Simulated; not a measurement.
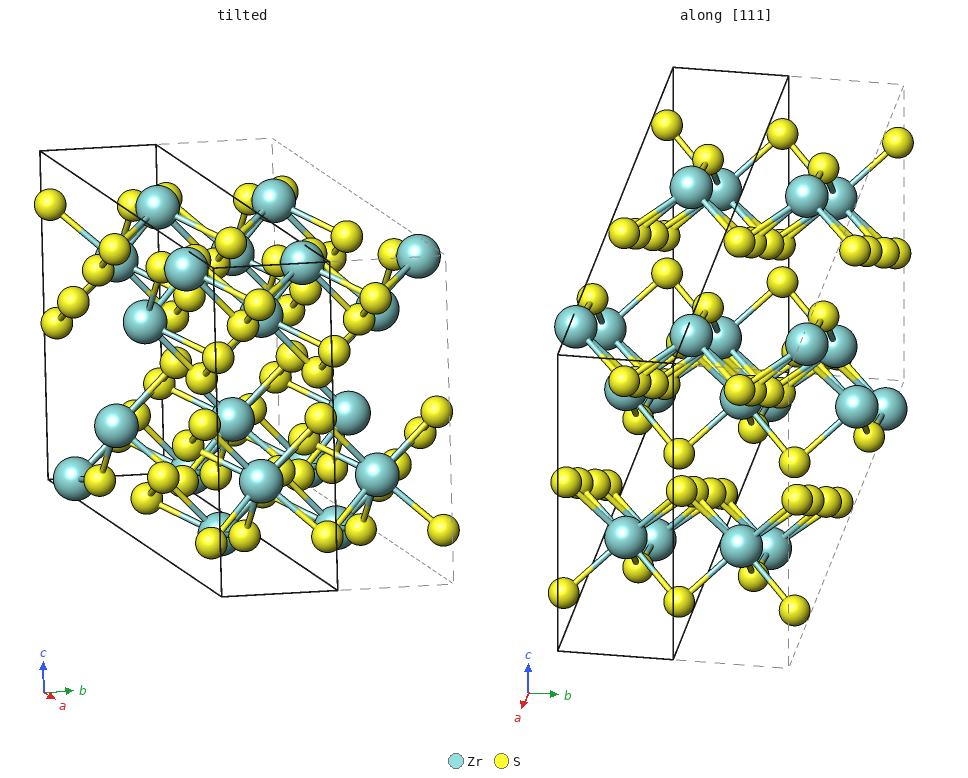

The image is a ball-and-stick drawing of a crystal, viewed slightly off an axis and along [111]. A 1×2×1 array of cells is drawn; the conventional unit cell has the solid edges. Cell: a = 19.097 Å, b = 3.650 Å, c = 9.999 Å, α = 90.00°, β = 95.19°, γ = 90.00°.

- It has the composition ZrS3.
- The symmetry is that of C2/m (No. 12), on a base-centred monoclinic lattice.
- Counting shared atoms by their share gives 8 Zr, 24 S, or 32 atoms.
- Zr takes two kinds of site: 4i with eight S at about 2.6 to 2.7 Å; 4i with seven S at about 2.6 to 2.7 Å. Not all metal-metal contacts are counted.
- The coordination, counted out to bonding distance, is S 3 to 4 (mean 3.2). Not all metal-metal contacts are counted.
- The bonds build ZrS3 chains along [010].

The cell started as a structure listed in the Materials Project. The cell was then strained or its atoms displaced on purpose. It was run through an electronic-structure code as a DFT input.

At this level of theory the run's own cell isn't at rest (force components up to 2.0 eV/Å), so its distances can differ from those at equilibrium, the more so the softer the solid.

Run time: the r2SCAN single point behind this (16 atoms in its input) took 2 min of wall time on 2 threads of Intel Xeon at 2.5 GHz (Skylake/Cascade Lake), with a peak memory of 2 GiB. The command was `dft run input.yaml --threads 2 --pin off --max-ram 5120MiB --backend cpu --events-out ev --progress --plain --runs-dir out`. The host was shared, and the program was a development build.
